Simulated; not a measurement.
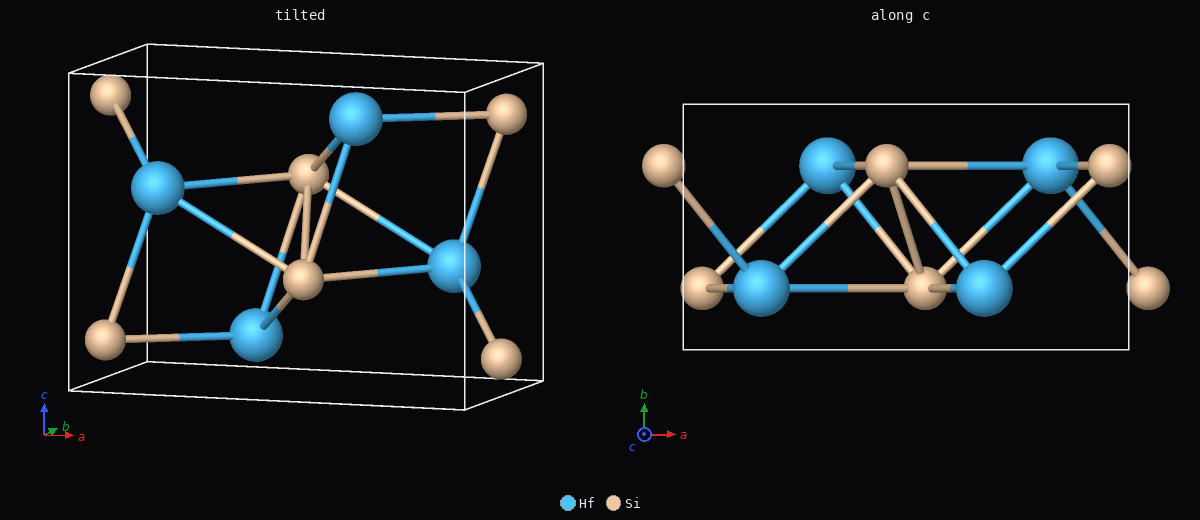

Shown here is a ball-and-stick view of the crystal, taken slightly off an axis and along the c axis. The conventional unit cell is drawn as a box. Cell: a = 6.90 Å, b = 3.80 Å, c = 5.25 Å, α = 90.00°, β = 90.00°, γ = 90.00°.

The structure comes from a structure as deposited in the Crystallography Open Database. Earlier steps of the study may have refined or changed the cell and positions. The program was used for an electronic-structure calculation on it.

In words:

The formula is HfSi. Space group: Pnma (No. 62). Lattice: primitive orthorhombic. The cell comprises 4 formula units: 4 Hf, 4 Si. The coordination shell of Hf holds seven Si at about 2.7 to 2.9 Å. Si is linked to seven Hf and two Si (about 2.7 to 2.9 Å to Hf, 2.5 Å to Si). Some metal-metal contacts may not be counted. The bonds build a three-dimensional framework.

Electronic-structure method: DFT PBE, scalar-relativistic, plane waves, PAW. Parameters: a 420 eV plane-wave basis, k-point mesh 6×10×8, Gaussian smearing of 0.1 eV, no spin polarisation.

Metal or not?

No gap: in this calculation bands cross the Fermi level.

Give the Bader charge of each element.

Hf +1.27 e; Si -1.27 e.

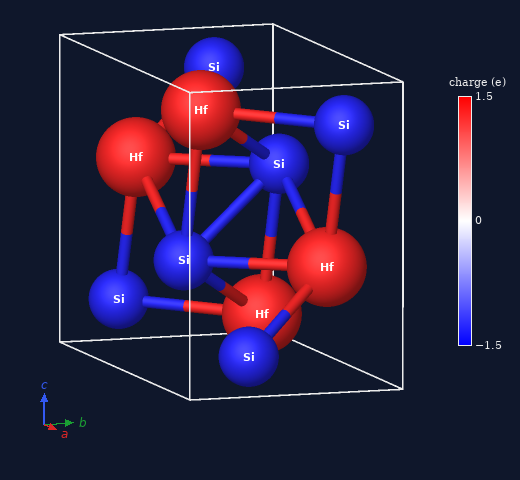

The atoms coloured by those charges. The run's cell of 8 atoms is drawn.

Can this geometry be taken as optimised?

Yes. All forces vanish to within 0.01 eV/Å. The pressure is 0.0 GPa, close to zero.

A run of the PBE single point behind this (8 atoms in its input) took 5.3 min (wall time) on one thread of Arm Neoverse V1, with a peak memory of 1.6 GiB. Command: `dft run input.yaml --threads 1 --pin off --max-ram 2560MiB --backend cpu --events-out ev --progress --plain --runs-dir out`. The host was shared with other jobs. The program was a development build.
